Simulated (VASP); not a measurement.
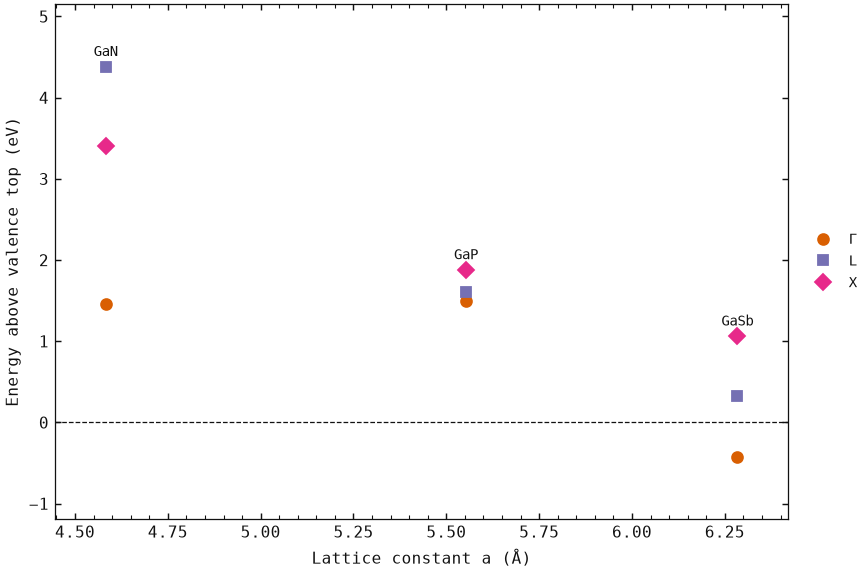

Lowest conduction level at each named k point, counted from the valence-band top at Γ, for three zincblende crystals against the lattice constant, each in the cell that this method relaxed. A negative value at Γ means that the s-like level, then filled, lies under the p-like triplet: the bands are inverted and there is no gap. All by VASP with RPBE, without spin-orbit coupling, no moments; potentials: VASP PAW PBE potentials, release 64 (Ga_d, N) (GaN); VASP PAW PBE potentials, release 64 (Ga_d, P) (GaP); VASP PAW PBE potentials, release 64 (Sb, Ga_d) (GaSb).

> How does the value at Γ change from N to Sb?

GaN 1.45, GaP 1.50 and GaSb −0.42 eV: it falls by 1.88 eV overall, and GaN and GaP lie too close to rank.

```
compound  a (Å)    k mesh  Γ (eV)  L (eV)  X (eV)
     GaN  4.583  10×10×10    1.45    4.38    3.40
     GaP  5.553     8×8×8    1.50    1.60    1.88
    GaSb  6.284     8×8×8   −0.42    0.33    1.06
```

The PAW data sets were made with another functional. LDA, GGA and most meta-GGA functionals understate gaps. The usual form of GaN is wurtzite. The cell was derived from a database entry in an earlier step, so it needn't be the measured one. GaP: measured GaP has its conduction bottom near X; the order of its valleys hangs on the functional and the volume. GaSb: spin-orbit coupling is left out, which matters for Sb. Measured GaSb has a positive gap at its own volume; this functional understates it.

Run times: 3 timed runs behind this (RPBE cell relaxation; inputs of 2 atoms) took 24 to 88 s of wall time each, on one MPI rank of AMD EPYC 7571 or Intel Xeon 6975P-C (Granite Rapids). Launch command: `mpirun -np 1 vasp_std > vasp.out`. The hosts were shared with other jobs.
